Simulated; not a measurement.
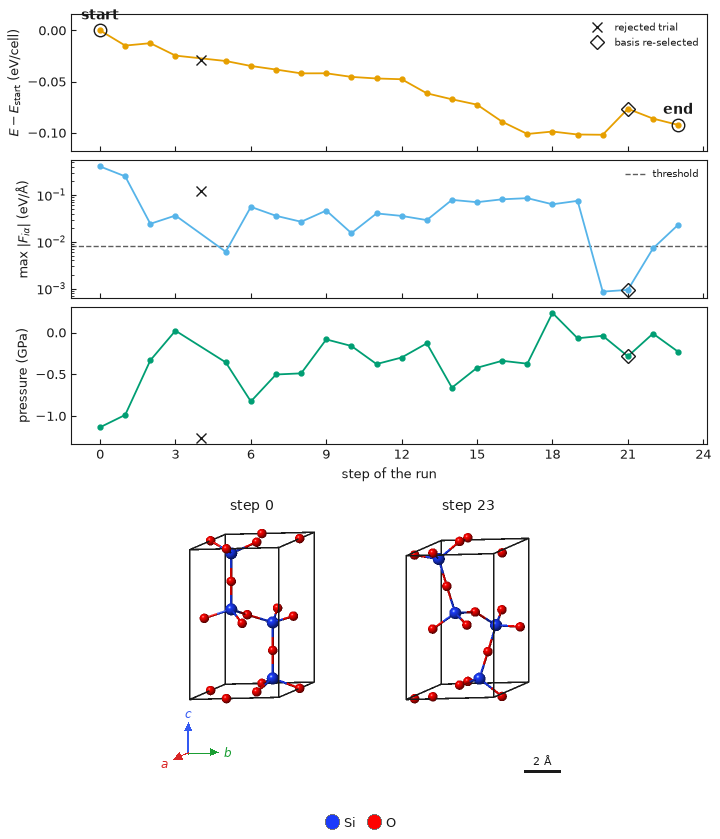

First and last geometry of a relaxation of crystalline SiO$_{2}$ (set up in C222_1), with the history of the run. The picture is a ball-and-stick view of the cell of the calculation, seen slightly off an axis.

Case: uniaxial strain along a of +1.5 %; b, c and atoms relaxed.

The calculation used DFT LDA, scalar-relativistic, plane waves, PAW. Settings: plane-wave cutoff 420 eV; k-point mesh 6 × 6 × 4; occupations gaussian; smearing width 0.02 eV; no spin polarisation; cell relaxed at fixed a, angles; force threshold 0.008 eV/Å; at most 40 steps.

> Did the run converge, and what did it change?

The run was cut off at its time limit before the relaxation converged, so the last structure is only a point on the way. The energy falls by 92.2 meV per cell of the calculation in 21 accepted moves (23 points after the start). The largest force component goes from 0.41 to 0.023 eV/Å. Pressure: −1.13 GPa at the start and −0.23 GPa at the end. The line search rejected the trial step at point 4 of the run, counted from 0. The SCF was repeated once at an unchanged geometry on a basis and grid sized afresh for the cell, which shifted the energy by 25.4 meV per cell of the calculation at most. The largest moves relative to the cell, 0.82 Å, are those of O atoms. Largest moves by element: O 0.82 Å, Si 0.47 Å. The volume changes by −5.8 %, with a unchanged at 5.090 Å, b 5.020 → 4.931 Å (−1.8 %), c 8.507 → 8.158 Å (−4.1 %). Some distances before and after: O–Si 1.625 → 1.608 Å, O–Si 1.602 → 1.610 Å, O–Si 1.591 → 1.598 Å. Bond angles that change, for instance: Si–O–Si 147.6° → 140.8°, Si–O–Si 180.0° → 174.0°, Si–O–Si 148.4° → 144.0°. The space group (tolerance 0.01 Å) goes from C222_1 (No. 20) to P2_1 (No. 4).

Time and hardware: the LDA cell relaxation behind this (12 atoms in its input) was stopped at its time limit after 10 min of wall time on 2 threads of Arm Neoverse V1, with a peak memory of 0.64 GiB. The command was `dft run input.yaml --threads 2 --pin off --max-ram 5120MiB --backend cpu --events-out ev --progress --plain --runs-dir out`. The host was shared, so the time is rough. The program was a development build.
